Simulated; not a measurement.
**Single-point calculation, with input and output: LaNiO₃ (part 2 of 2)**

Continued. System: LaNiO₃ (10 atoms in the cell). Method: DFT, PBE, plane waves, PAW, spin-polarised; cutoff 420 eV, 6×6×6 k-mesh, Gaussian smearing of 0.05 eV, collinear spins. The structure derives from an entry of the Crystallography Open Database.

Geometry of the input (Å; fractional positions):
```
2.7520  1.5889  4.3696
-2.7520  1.5889  4.3696
0.0000  -3.1778  4.3696
La 0.2500  0.2500  0.2500
La 0.7500  0.7500  0.7500
Ni 0.0000  0.0000  0.0000
Ni 0.5000  0.5000  0.5000
O  0.8071  0.6929  0.2500
O  0.2500  0.8071  0.6929
O  0.6929  0.2500  0.8071
O  0.1929  0.3071  0.7500
O  0.7500  0.1929  0.3071
O  0.3071  0.7500  0.1929
```

## Output, continued
```
  k-point 2 ↑: bands = ["-91.1436", "-91.1436", "-51.5413", "-51.5413", "-51.5411", "-51.5411", "-51.4758", "-51.4756", "-18.1142", "-18.0107", "-5.8741", "-5.5258", "-4.9448", "-4.8824", "-4.6292", "-4.5553", "-1.9896", "-1.8949", "-1.4195", "-1.4067", "-1.2424", "-1.1384", "6.4286", "7.3424", "7.6912", "7.7002", "8.0762", "8.1670", "8.2306", "8.6258", "8.7487", "9.1832", "9.2564", "9.6017", "10.4457", "10.5802", "10.7474", "10.9302", "11.3246", "11.3261", "11.4656", "11.4693", "11.5771", "12.0600", "12.1601", "12.1808", "12.8237", "12.9387", "14.2680", "14.3153", "16.5407", "16.5788", "16.6482", "16.6693", "16.7141", "16.8164", "16.8363", "16.8664", "16.8835", "16.9459"]
  k-point 31 ↓: bands = ["-90.6659", "-90.6659", "-51.0717", "-51.0717", "-51.0717", "-51.0717", "-51.0196", "-51.0196", "-18.0584", "-18.0584", "-5.5964", "-5.5964", "-4.9130", "-4.9130", "-4.9130", "-4.9130", "-1.4352", "-1.4352", "-1.4352", "-1.4352", "-1.1361", "-1.1361", "7.0722", "7.0722", "8.0686", "8.0686", "8.0686", "8.0686", "8.7449", "8.7449", "9.0066", "9.0066", "9.0066", "9.0066", "10.6447", "10.6447", "10.6447", "10.6447", "10.7447", "10.7447", "12.0255", "12.0255", "12.1125", "12.1125", "12.1125", "12.1125", "13.9135", "13.9135", "13.9135", "13.9135", "16.7084", "16.7084", "16.7084", "16.7084", "16.7663", "16.7663", "16.8525", "16.8525", "16.9128", "16.9128"]
```

## File rho_z.tsv
```
# z_ang	rho[e/angstrom^3]	rho_spin[e/angstrom^3]
# format = dft-planar-average/11
# lattice	2.752029362	1.588884893	4.369560281
# lattice	-2.752029362	1.588884893	4.369560281
# lattice	0.000000000	-3.177769786	4.369560281
# sites	10
# site	57	0.000000000	0.000000000	3.277170211
# site	57	0.000000000	0.000000000	9.831510633
# site	28	0.000000000	0.000000000	0.000000000
# site	28	0.000000000	0.000000000	6.554340422
# site	8	0.314205820	1.588884893	7.646730492
# site	8	-1.533117591	-0.522332224	7.646730492
# site	8	1.218911771	-1.066552669	7.646730492
# site	8	-0.314205820	-1.588884893	5.461950352
# site	8	1.533117591	0.522332224	5.461950352
# site	8	-1.218911771	1.066552669	5.461950352
0.000000	1.118671e0	1.943303e-2
0.135072	1.038145e0	1.891050e-2
0.270145	8.599716e-1	1.621154e-2
0.405217	7.016949e-1	1.112136e-2
0.540290	6.287244e-1	6.176397e-3
0.675362	6.395301e-1	3.137906e-3
0.810434	7.036201e-1	1.828321e-3
0.945507	7.893154e-1	1.735929e-3
1.080579	8.718807e-1	2.419650e-3
1.215651	9.311218e-1	3.333806e-3
1.350724	9.525485e-1	3.774164e-3
1.485796	9.311218e-1	3.333806e-3
1.620869	8.718807e-1	2.419650e-3
1.755941	7.893154e-1	1.735929e-3
1.891013	7.036201e-1	1.828321e-3
2.026086	6.395301e-1	3.137906e-3
2.161158	6.287244e-1	6.176397e-3
2.296231	7.016949e-1	1.112136e-2
2.431303	8.599716e-1	1.621154e-2
2.566375	1.038145e0	1.891050e-2
2.701448	1.118671e0	1.943303e-2
2.836520	1.038145e0	1.891050e-2
2.971592	8.599716e-1	1.621154e-2
3.106665	7.016949e-1	1.112136e-2
3.241737	6.287244e-1	6.176397e-3
3.376810	6.395301e-1	3.137906e-3
3.511882	7.036201e-1	1.828321e-3
3.646954	7.893154e-1	1.735929e-3
3.782027	8.718807e-1	2.419650e-3
3.917099	9.311218e-1	3.333806e-3
4.052171	9.525485e-1	3.774164e-3
4.187244	9.311218e-1	3.333806e-3
4.322316	8.718807e-1	2.419650e-3
4.457389	7.893154e-1	1.735929e-3
4.592461	7.036201e-1	1.828321e-3
4.727533	6.395301e-1	3.137906e-3
4.862606	6.287244e-1	6.176397e-3
4.997678	7.016949e-1	1.112136e-2
5.132751	8.599716e-1	1.621154e-2
5.267823	1.038145e0	1.891050e-2
```

## File v_z.tsv
```
# z_ang	v_es[eV]	v_tot_up[eV]	v_tot_dn[eV]
# format = dft-planar-average/11
# xc	pbe
# density_cutoff_ev	1680
# datasets	La=:simpson_from_first_knot:soft	Ni=:simpson_from_first_knot:soft	O=:simpson_from_first_knot:soft
# lattice	2.752029362	1.588884893	4.369560281
# lattice	-2.752029362	1.588884893	4.369560281
# lattice	0.000000000	-3.177769786	4.369560281
# sites	10
# site	57	0.000000000	0.000000000	3.277170211
# site	57	0.000000000	0.000000000	9.831510633
# site	28	0.000000000	0.000000000	0.000000000
# site	28	0.000000000	0.000000000	6.554340422
# site	8	0.314205820	1.588884893	7.646730492
# site	8	-1.533117591	-0.522332224	7.646730492
# site	8	1.218911771	-1.066552669	7.646730492
# site	8	-0.314205820	-1.588884893	5.461950352
# site	8	1.533117591	0.522332224	5.461950352
# site	8	-1.218911771	1.066552669	5.461950352
0.000000	8.409323e0	-1.484301e0	-1.479447e0
0.135072	8.365264e0	-1.627059e0	-1.617877e0
0.270145	8.062151e0	-2.210200e0	-2.191389e0
0.405217	7.511471e0	-3.189251e0	-3.162571e0
0.540290	6.819515e0	-4.403358e0	-4.376064e0
0.675362	6.018471e0	-5.743824e0	-5.723226e0
0.810434	5.233629e0	-7.032504e0	-7.020463e0
0.945507	4.443265e0	-8.260235e0	-8.253333e0
1.080579	3.743417e0	-9.296204e0	-9.290227e0
1.215651	3.289316e0	-9.961661e0	-9.954467e0
1.350724	3.139699e0	-1.018435e1	-1.017633e1
1.485796	3.289316e0	-9.961661e0	-9.954467e0
1.620869	3.743417e0	-9.296204e0	-9.290227e0
1.755941	4.443265e0	-8.260235e0	-8.253333e0
1.891013	5.233629e0	-7.032504e0	-7.020463e0
2.026086	6.018471e0	-5.743824e0	-5.723226e0
2.161158	6.819515e0	-4.403358e0	-4.376064e0
2.296231	7.511471e0	-3.189251e0	-3.162571e0
2.431303	8.062151e0	-2.210200e0	-2.191389e0
2.566375	8.365264e0	-1.627059e0	-1.617877e0
2.701448	8.409323e0	-1.484301e0	-1.479447e0
2.836520	8.365264e0	-1.627059e0	-1.617877e0
2.971592	8.062151e0	-2.210200e0	-2.191389e0
3.106665	7.511471e0	-3.189251e0	-3.162571e0
3.241737	6.819515e0	-4.403358e0	-4.376064e0
3.376810	6.018471e0	-5.743824e0	-5.723226e0
3.511882	5.233629e0	-7.032504e0	-7.020463e0
3.646954	4.443265e0	-8.260235e0	-8.253333e0
3.782027	3.743417e0	-9.296204e0	-9.290227e0
3.917099	3.289316e0	-9.961661e0	-9.954467e0
4.052171	3.139699e0	-1.018435e1	-1.017633e1
4.187244	3.289316e0	-9.961661e0	-9.954467e0
4.322316	3.743417e0	-9.296204e0	-9.290227e0
4.457389	4.443265e0	-8.260235e0	-8.253333e0
4.592461	5.233629e0	-7.032504e0	-7.020463e0
4.727533	6.018471e0	-5.743824e0	-5.723226e0
4.862606	6.819515e0	-4.403358e0	-4.376064e0
4.997678	7.511471e0	-3.189251e0	-3.162571e0
5.132751	8.062151e0	-2.210200e0	-2.191389e0
5.267823	8.365264e0	-1.627059e0	-1.617877e0
```

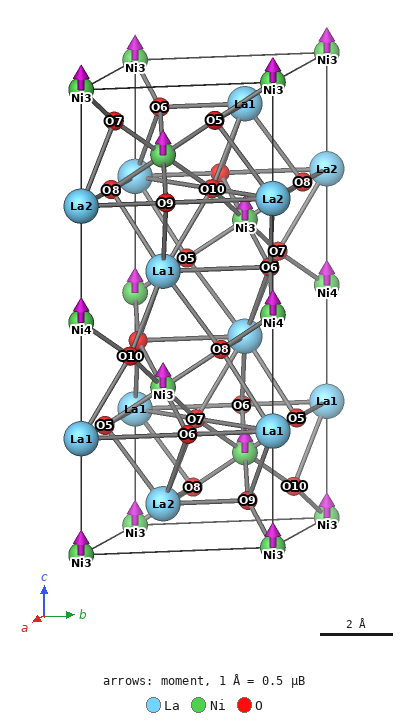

Fig. 1: Magnetic moments of the sites as pink arrows (ball-and-stick view of the cell 3 times as large as that of the calculation, set on its symmetry axes, seen slightly off an axis; atoms are numbered from 1 in the order of the input); small moments hardly show. The run is collinear, so the axis drawn is arbitrary. Site moments: Ni3, Ni4 (0.36 μB). They are counted near the atoms and needn't add up to the moment of the cell.

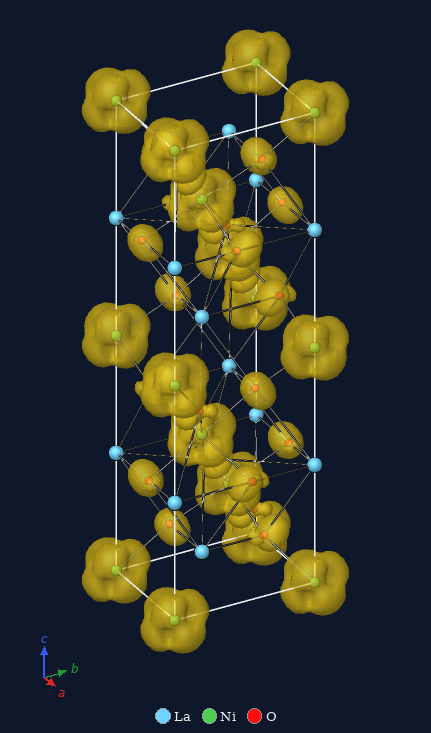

Fig. 2: Isosurfaces of the magnetisation density (up minus down) at +0.01 (yellow) and −0.01 e/Å³ (cyan), seen slightly off an axis. Sticks mark near contacts. The outline is the cell set on symmetry axes. The cell of the calculation (10 atoms) carries 0.9 μB net. In a PAW calculation such maps are meaningful between the atoms, not at the nuclei.

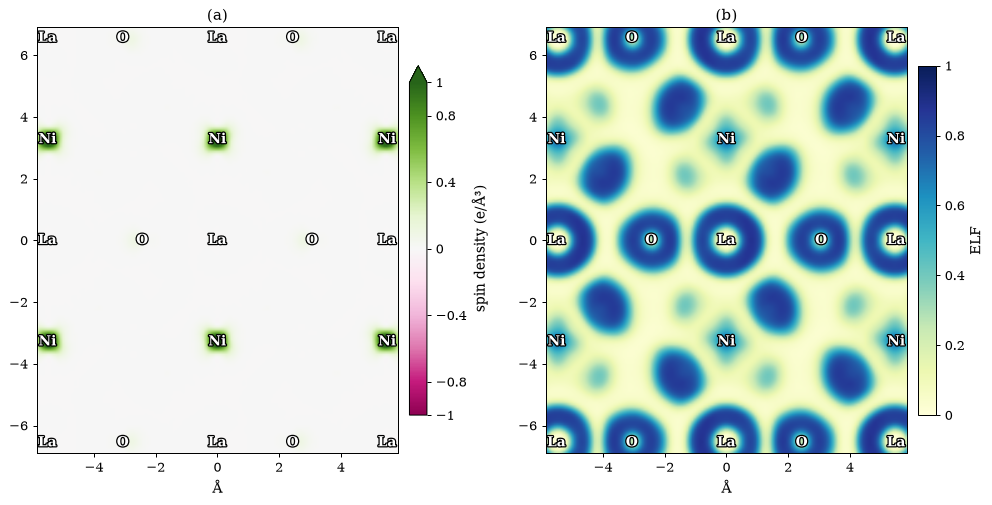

Fig. 3: (a) spin density (up minus down); (b) electron localisation function on the (100) plane of the conventional cell. The section cuts through La, Ni and O sites. La–O (2.44 Å): the ELF is about 0.25 at the midpoint. The strong features right at La and Ni lie inside the PAW spheres (semicore, d or f shells) and say nothing about bonding. The cell of the calculation (10 atoms) carries 0.9 μB net.

## Summary

| quantity | value |
| --- | --- |
| outcome | converged |
| space group (tolerance 0.01 Å) | R-3c (167) |
| electrons treated | 94 |
| free energy | −27590.8904 eV |
| Fermi energy | 12.901 eV |
| net moment of the cell | 0.88 μB |
| integrated absolute moment | 0.90 μB |
| pressure | 0.00 GPa |
| largest force (length of the vector) | under 0.001 eV/Å |
| wall time | 15 s (CPU time 57 s) |
| peak memory | 0.73 GiB |

## Notes

Settings noted for this run: basis.xc_grid = 1.

Hardware: 4 threads of Arm Neoverse V2. The host was shared with other jobs. The program was a development build.
